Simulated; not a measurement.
# AlCl₃: single-point calculation (part 2 of 2)

The same run, continued: AlCl₃ (slab, 24 atoms in the cell); DFT PBEsol, scalar-relativistic, plane waves, PAW, no spin polarisation; cutoff 420 eV, 5×5×1 k-mesh, Gaussian smearing of 0.05 eV. The structure derives from an entry of the Crystallography Open Database. It belongs to a series of runs on one base structure; here: (0 1 0) slab cut from the bulk.

## Output, continued
```
  k-point 0: bands = ["-18.7453", "-17.8828", "-17.8193", "-17.6567", "-17.4459", "-17.1695", "-16.9893", "-16.6134", "-16.4738", "-16.3183", "-16.1321", "-15.8014", "-15.6597", "-15.2741", "-14.9378", "-14.8304", "-14.2571", "-13.8769", "-9.4239", "-8.5465", "-8.4298", "-8.0146", "-7.5528", "-7.3572", "-7.1534", "-7.0966", "-7.0000", "-6.6876", "-6.6562", "-6.2349", "-6.1484", "-6.1365", "-6.0153", "-5.9680", "-5.7442", "-5.5435", "-5.4053", "-5.3557", "-5.2551", "-5.1831", "-5.1816", "-5.1007", "-4.9524", "-4.7011", "-4.5776", "-4.5163", "-4.4870", "-4.4358", "-4.3778", "-4.2496", "-4.1006", "-4.0642", "-3.9476", "-3.8106", "-3.7584", "-3.6475", "-3.4889", "-3.4209", "-3.1201", "-3.0794", "-2.9955", "-2.8915", "-2.7331", "-2.6164", "-2.4671", "-2.4388", "-2.2355", "-1.9828", "-1.8118", "-1.5501", "-1.4755", "-1.3084", "-1.2058", "1.2501", "1.7981", "2.2337", "2.4727", "2.6734", "3.1678", "3.5869", "3.6730", "3.7558", "4.0955", "4.1752", "4.2093", "4.4476", "4.4895", "4.7607", "5.1045", "5.1504", "5.3255", "5.3858", "5.4915", "5.5197", "5.5900", "5.6217"]
  k-point 1: bands = ["-18.7313", "-17.8921", "-17.8081", "-17.6671", "-17.4441", "-17.1662", "-16.9964", "-16.6202", "-16.4637", "-16.3292", "-16.1315", "-15.7977", "-15.6665", "-15.2809", "-14.9486", "-14.8290", "-14.2561", "-13.8827", "-9.4175", "-8.5304", "-8.3669", "-7.9806", "-7.4973", "-7.4001", "-7.1356", "-7.0773", "-7.0034", "-6.6967", "-6.6122", "-6.2671", "-6.1328", "-6.0656", "-6.0430", "-5.9375", "-5.7053", "-5.5194", "-5.4149", "-5.3428", "-5.2765", "-5.1820", "-5.1489", "-5.1446", "-4.9901", "-4.7626", "-4.5947", "-4.5387", "-4.4770", "-4.4351", "-4.4169", "-4.2613", "-4.0830", "-4.0463", "-3.9765", "-3.8333", "-3.7937", "-3.6691", "-3.5126", "-3.4321", "-3.2020", "-3.0791", "-3.0127", "-2.8216", "-2.7365", "-2.6282", "-2.5527", "-2.4792", "-2.2571", "-1.9709", "-1.8836", "-1.5638", "-1.4677", "-1.2822", "-1.2650", "1.3368", "1.7617", "2.2735", "2.6182", "2.8077", "3.2729", "3.5910", "3.6407", "3.9741", "4.0327", "4.2292", "4.3215", "4.4741", "4.5653", "4.6937", "5.1091", "5.1761", "5.2687", "5.3406", "5.3620", "5.4998", "5.6159", "5.6936"]
  k-point 2: bands = ["-18.7072", "-17.9097", "-17.7891", "-17.6828", "-17.4416", "-17.1595", "-17.0093", "-16.6317", "-16.4466", "-16.3464", "-16.1309", "-15.7901", "-15.6791", "-15.2926", "-14.9653", "-14.8270", "-14.2542", "-13.8922", "-9.4068", "-8.5139", "-8.2470", "-7.9236", "-7.4670", "-7.4096", "-7.0977", "-7.0369", "-7.0246", "-6.6869", "-6.5433", "-6.3128", "-6.1135", "-6.0908", "-5.9516", "-5.8693", "-5.6129", "-5.5014", "-5.4800", "-5.3343", "-5.3008", "-5.2278", "-5.1905", "-5.0931", "-5.0473", "-4.8428", "-4.6760", "-4.5398", "-4.4783", "-4.4399", "-4.3880", "-4.2767", "-4.1724", "-4.0380", "-4.0090", "-3.8427", "-3.8384", "-3.7024", "-3.5965", "-3.3520", "-3.2935", "-3.0789", "-3.0253", "-2.8468", "-2.7306", "-2.6597", "-2.6315", "-2.5549", "-2.2946", "-1.9782", "-1.9571", "-1.5755", "-1.4523", "-1.3561", "-1.2488", "1.4914", "1.6886", "2.3403", "2.9134", "3.0099", "3.3717", "3.6519", "3.7036", "3.8671", "4.0725", "4.4396", "4.4452", "4.5515", "4.6921", "4.8094", "4.9229", "5.0918", "5.2119", "5.2885", "5.3107", "5.4796", "5.5963", "5.6893"]
  k-point 12: bands = ["-18.4615", "-18.1752", "-17.7315", "-17.6436", "-17.4415", "-17.1539", "-16.9655", "-16.8125", "-16.4182", "-16.3387", "-16.1172", "-15.7850", "-15.6266", "-15.4602", "-14.9932", "-14.8755", "-14.2550", "-13.8975", "-9.0337", "-8.5862", "-8.0323", "-7.6797", "-7.6523", "-7.4643", "-7.3710", "-6.8986", "-6.7051", "-6.6473", "-6.5524", "-6.2754", "-6.2582", "-6.1347", "-6.0022", "-5.6515", "-5.6133", "-5.5466", "-5.4056", "-5.3591", "-5.3403", "-5.1571", "-5.0946", "-4.9905", "-4.9362", "-4.8952", "-4.7866", "-4.7213", "-4.6332", "-4.5467", "-4.3464", "-4.1797", "-4.1408", "-4.0666", "-4.0041", "-3.9014", "-3.7590", "-3.6455", "-3.5486", "-3.4454", "-3.3135", "-3.2739", "-3.1928", "-2.8584", "-2.7707", "-2.7320", "-2.6000", "-2.4530", "-2.1731", "-2.0952", "-1.9964", "-1.5260", "-1.4932", "-1.3424", "-1.2602", "1.2662", "2.0821", "2.4461", "2.5735", "2.8772", "3.5244", "3.7281", "3.7911", "3.9736", "4.1271", "4.3205", "4.3249", "4.4602", "4.6299", "4.7897", "4.8686", "4.9123", "4.9536", "5.1403", "5.1809", "5.4053", "5.4385", "5.6540"]
```

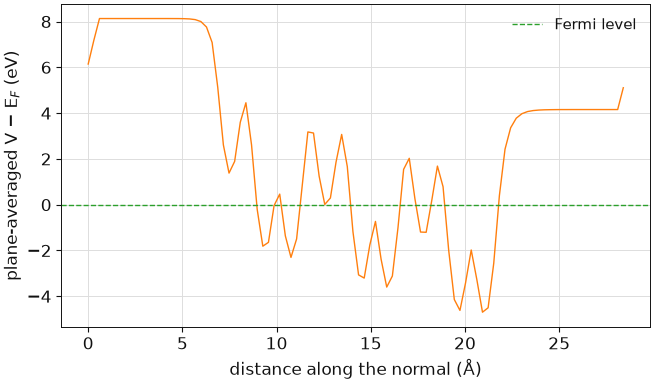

Figure 1. Plane average of the electrostatic potential energy of an electron across the cell, from the Fermi level. The vacuum level lies 4.16 eV above the Fermi level on the upper side and 8.13 eV on the lower.

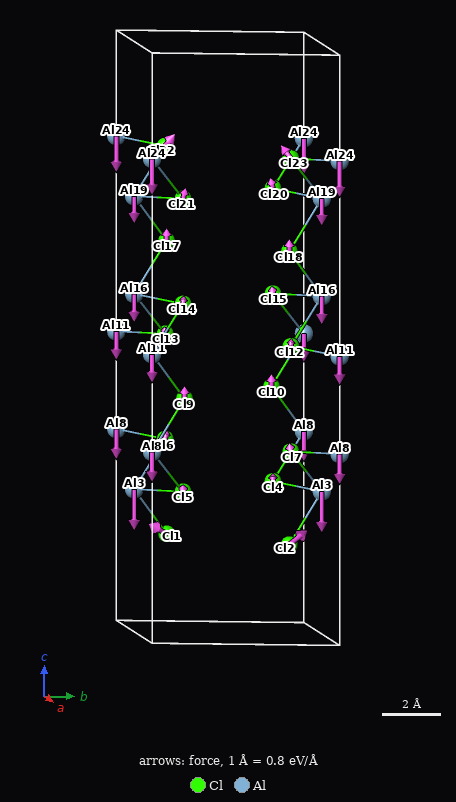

Figure 2. Forces on the atoms as pink arrows (ball-and-stick view of the cell of the calculation, with the vacuum cut short, seen slightly off an axis; atoms are numbered from 1 in the order of the input). The largest act on Al3 (1.19 eV/Å); Al24 (1.05 eV/Å); Al8 (0.88 eV/Å); Al11 (0.83 eV/Å), among others. The geometry is not a stationary point of this energy.

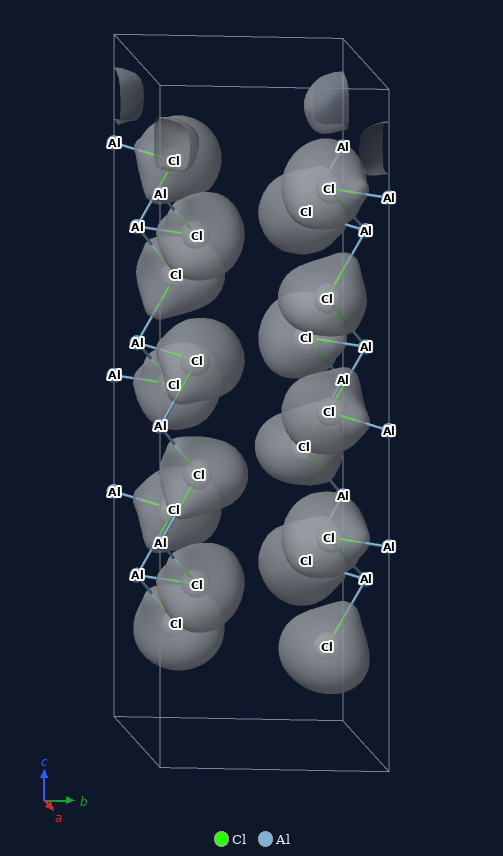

Figure 3. Isosurface of the electron localisation function at 0.7 (grey), seen slightly off an axis. Core shells and regions of very low density are left out. Sticks mark near contacts. Counts are for one cell; the picture repeats the cell along the surface.  Values along the shortest contacts: Al–Cl (2.32 Å): the ELF is about 0.85 at the midpoint. In a PAW calculation such maps are meaningful between the atoms, not at the nuclei.

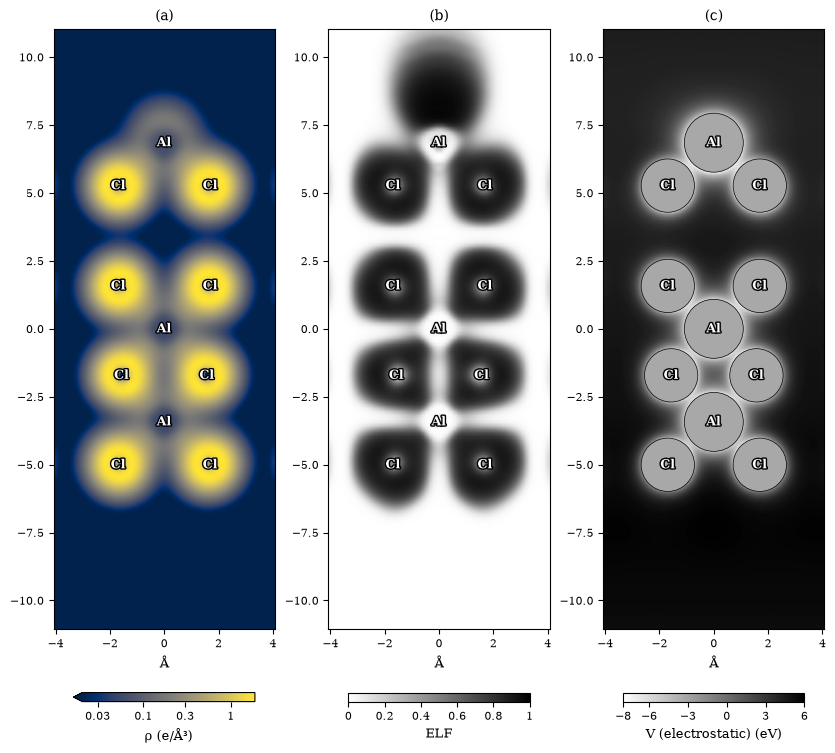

Figure 4. (a) valence pseudo-density; (b) ELF; (c) electrostatic potential (local pseudopotential plus Hartree) felt by an electron on the (110) plane of the calculation cell, a cut from vacuum to vacuum. Grey discs, where drawn, cover atomic cores. Al–Cl (2.32 Å): ρ at the midpoint is about 0.5 e/Å³; the ELF is about 0.85 at the midpoint. The density dies away to nearly zero in the vacuum.

This output came from the following input.

## Input file
```yaml
crystal:
  lattice:
    - [5.9338300134, 0.0, 0.0]
    - [1.9099905814, 6.2548999029, 0.0]
    - [0.0, 0.0, 28.7012045291]
  atoms:
    - { symbol: Cl, position: [0.2911130537, 0.2125979898, 0.2613130746] }
    - { symbol: Cl, position: [0.7088869463, 0.7874020102, 0.2613130746] }
    - { symbol: Al, position: [0.5, 0.0, 0.3209702193] }
    - { symbol: Cl, position: [0.2479250017, 0.7877374808, 0.3256196695] }
    - { symbol: Cl, position: [0.7520749983, 0.2122625192, 0.3256196695] }
    - { symbol: Cl, position: [0.2520749983, 0.2122625192, 0.3760168115] }
    - { symbol: Cl, position: [0.7479250017, 0.7877374808, 0.3760168115] }
    - { symbol: Al, position: [0.0, 0.0, 0.3806662617] }
    - { symbol: Cl, position: [0.7911130537, 0.2125979898, 0.4403234064] }
    - { symbol: Cl, position: [0.2088869463, 0.7874020102, 0.4403234064] }
    - { symbol: Al, position: [0.0, 0.0, 0.4999805512] }
    - { symbol: Cl, position: [0.7479250017, 0.7877374808, 0.5046300014] }
    - { symbol: Cl, position: [0.2520749983, 0.2122625192, 0.5046300014] }
    - { symbol: Cl, position: [0.7520749983, 0.2122625192, 0.5550271433] }
    - { symbol: Cl, position: [0.2479250017, 0.7877374808, 0.5550271433] }
    - { symbol: Al, position: [0.5, 0.0, 0.5596765936] }
    - { symbol: Cl, position: [0.2911130537, 0.2125979898, 0.6193337383] }
    - { symbol: Cl, position: [0.7088869463, 0.7874020102, 0.6193337383] }
    - { symbol: Al, position: [0.5, 0.0, 0.678990883] }
    - { symbol: Cl, position: [0.2479250017, 0.7877374808, 0.6836403332] }
    - { symbol: Cl, position: [0.7520749983, 0.2122625192, 0.6836403332] }
    - { symbol: Cl, position: [0.2520749983, 0.2122625192, 0.7340374752] }
    - { symbol: Cl, position: [0.7479250017, 0.7877374808, 0.7340374752] }
    - { symbol: Al, position: [0.0, 0.0, 0.7386869254] }
basis:
  ecutwfc: 420
kpoints:
  mp_grid: { grid: [5, 5, 1] }
hamiltonian:
  xc: pbesol
scf:
  occupations: { method: gaussian, width: 0.05 }
output:
  forces: true
  stress: true
  eigenvalues: true
  write_density: true
  write_potential: true
  elf: true
  volumetric_format: npy
efield:
  axis: 3
  dipole_correction: true
  ramp_width: 0.04
```

Run as:
```bash
dft run input.yaml --threads 2 --pin off --max-ram 5120MiB --backend cpu --events-out ev --progress --plain --runs-dir out
```

## Results in brief

```json
{"quantity": "outcome", "value": "converged"}
{"quantity": "electrons treated", "value": "144"}
{"quantity": "free energy", "value": "−22273.7236 eV"}
{"quantity": "work function, top face", "value": "4.16 eV"}
{"quantity": "work function, bottom face", "value": "8.13 eV"}
{"quantity": "Fermi energy", "value": "−1.268 eV"}
{"quantity": "gap on the k-point mesh", "value": "none (metallic)"}
{"quantity": "work function (upper face)", "value": "4.16 eV"}
{"quantity": "largest force (length of the vector)", "value": "1.188 eV/Å"}
{"quantity": "hardware", "value": "2 threads of Arm Neoverse V2, 24 GiB of memory available, shared host"}
{"quantity": "wall time", "value": "3.2 min (CPU time 6.4 min)"}
{"quantity": "peak memory", "value": "1.9 GiB"}
```

Warnings of the run: the exchange-correlation potential is rough where the density is thin.
